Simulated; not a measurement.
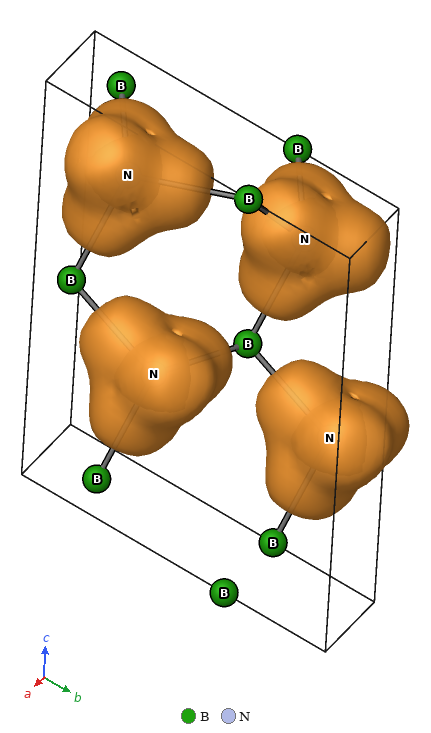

Figure 1: BN. Isosurface of the ELF at 0.7 (orange), seen slightly off an axis. Core shells and regions of very low density are left out. Sticks mark near contacts.

Space group P6₃mc; a structure from a database of computed crystals, not necessarily the ambient phase; changed on purpose from its base cell (all atoms moved at random, sigma 0.15 A a component; relaxed back).

Computed with DFT r2SCAN, scalar-relativistic, plane waves, PAW.

In a PAW calculation such maps are meaningful between the atoms, not at the nuclei.

```cif
data_structure
_symmetry_space_group_name_H-M 'P 1'
_symmetry_Int_Tables_number 1
_cell_length_a 2.5441
_cell_length_b 4.4065
_cell_length_c 4.9170
_cell_angle_alpha 116.621
_cell_angle_beta 104.993
_cell_angle_gamma 90.000
_cell_volume 47.17
loop_
_atom_site_label
_atom_site_type_symbol
_atom_site_fract_x
_atom_site_fract_y
_atom_site_fract_z
_atom_site_occupancy
B1 B 0.00009 0.66676 0.00019 1
B2 B 0.50010 0.16676 0.00019 1
B3 B 0.75010 0.08343 0.50019 1
B4 B 0.25009 0.58343 0.50019 1
N1 N 0.18740 0.85407 0.37481 1
N2 N 0.68740 0.35407 0.37481 1
N3 N 0.93740 0.27074 0.87481 1
N4 N 0.43741 0.77074 0.87481 1
```

Question: Describe the localisation domains.

Answer: The surface consists of four regions on N in which the atom's valence shell and bonds are merged, counted in one cell of 8 atoms. Any copies at cell faces, edges or corners count once.

Values along some short contacts:
B–N (1.56 Å): the ELF peaks at about 0.95 between the atoms, as expected for a shared but strongly polarised pair.

A run of the r2SCAN cell relaxation behind this (8 atoms in its input) needed 6.7 min (wall time) on 2 threads of Arm Neoverse V2, with a peak memory of 1 GiB. The command was `dft run input.yaml --threads 2 --pin off --max-ram 5120MiB --backend cpu --events-out ev --progress --plain --runs-dir out`. The host was shared with other jobs. The program was a development build.
